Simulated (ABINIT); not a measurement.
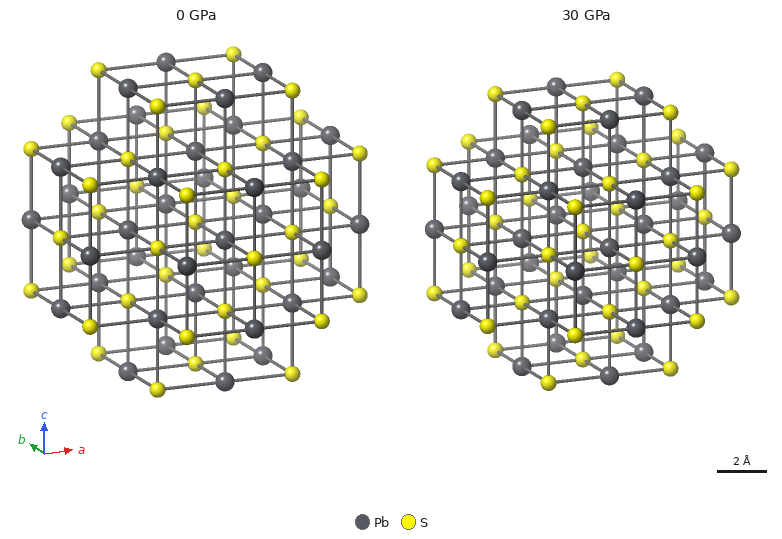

Crystalline PbS (set up in Fm-3m), relaxed (cell and atoms) at several target pressures. The picture shows the first and the last member. Style: ball-and-stick. Shown: the conventional cell (4 times the calculation's cell), slightly off an axis. Lengths and directions refer to the drawn axes.

Computed with ABINIT 10.8.3: PBE, JTH PAW PBE v2.0. Settings: plane-wave cutoff 598.7 eV; k-point mesh 8 × 8 × 8; occupations fermi-dirac; smearing width 0.05 eV; no spin polarisation.

```
pressure (GPa)  volume (Å³/atom)  a (Å)
             0            27.146  6.011
             5            25.064  5.853
            10            23.565  5.734
            20                 ?      ?
            30            20.059  5.434
```

Fill in the missing row.

Answer. Murnaghan's form V = V₀(1 + B′P/B₀)^(−1/B′), with V₀ = 27.146 Å³ from the row at zero pressure, fits the other rows with B₀ = 53.8 GPa and B′ = 3.70 (largest miss 0.002 Å³). At 20 GPa it gives 27.146 × (1 + 3.70 × 20/53.8)^(−1/3.70) = 21.486 Å³ per atom. The calculation gives 21.487 Å³/atom (a = 5.560 Å). The estimate is 0.001 Å³/atom too low. From the first member to the last: Pb–S 3.005 → 2.717 Å.

The whole series:

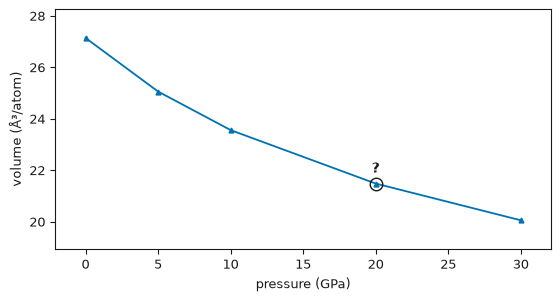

Whether another phase lies lower wasn't checked.

Run times: 5 timed runs behind this (PBE cell relaxation; inputs of 2 atoms) needed 1.8 to 2.6 min of wall time each (median 2 min), on one thread of Arm Neoverse V2. Launch command: `abinit run.abi > log 2>&1`. The hosts were shared with other jobs, which can slow a run.
